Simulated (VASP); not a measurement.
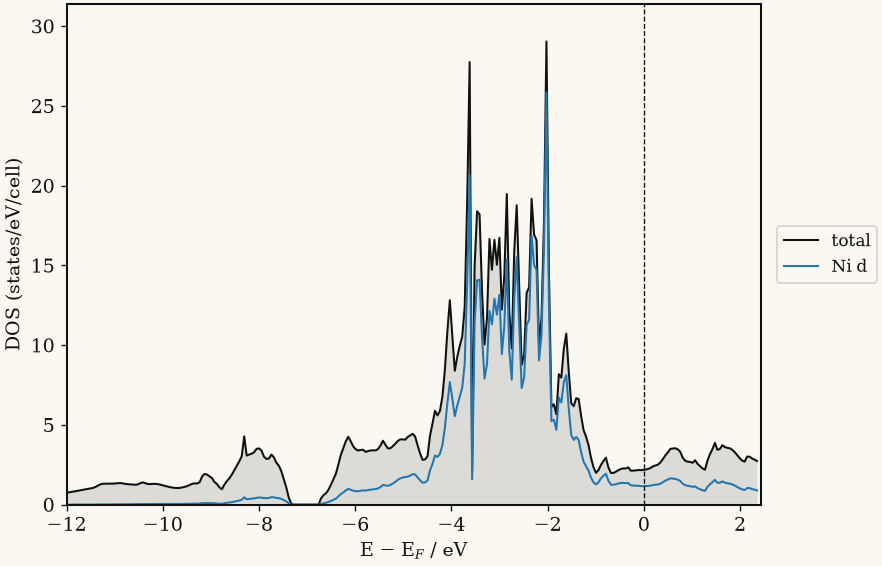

Density of states. Energies are counted from the Fermi level. The partial curves are projected inside the PAW spheres; the rest of the total lies in parts that aren't drawn and between the spheres.

System: NiSi, space group Pnma, 8 atoms in the cell.

```cif
data_structure
_symmetry_space_group_name_H-M 'Pnma'
_symmetry_Int_Tables_number 62
_cell_length_a 5.1731
_cell_length_b 3.3381
_cell_length_c 5.6049
_cell_angle_alpha 90.000
_cell_angle_beta 90.000
_cell_angle_gamma 90.000
_cell_volume 96.79
loop_
_atom_site_label
_atom_site_type_symbol
_atom_site_symmetry_multiplicity
_atom_site_Wyckoff_symbol
_atom_site_fract_x
_atom_site_fract_y
_atom_site_fract_z
_atom_site_occupancy
Ni1 Ni 4 c 0.99221 0.75000 0.81248 1
Si1 Si 4 c 0.67872 0.25000 0.91750 1
```

Method: PBE, VASP PAW PBE potentials, release 64 (Ni, Si), collinear spin, ferromagnetic start that ends with little or no moment, no spin-orbit coupling, 4×6×4 k mesh in the self-consistent step, 520 eV cutoff, Gaussian smearing of 0.02 eV (VASP 6.6.1).

Question: What is the density of states at the Fermi level?

Answer: It is a metal. The density of states at the Fermi level is about 2.2 per eV and cell (mean within 0.25 eV), or 0.28 per atom.

Question: Which states dominate at the Fermi level?

Answer: By projected weight, the states within 0.3 eV of the Fermi level are Ni d (67 %).

The density of states was taken on a 6×9×6 mesh with the tetrahedron method. The k mesh is thin for a metal, so its Fermi level is uncertain by some hundredths of an eV.

Timing: the VASP run behind this (8 atoms in its input) needed 12 min on one MPI rank of AMD EPYC 7R43 (Zen 3). Launch command: `mpirun -np 1 vasp_std > vasp.out`. The host was shared, so the time is rough.
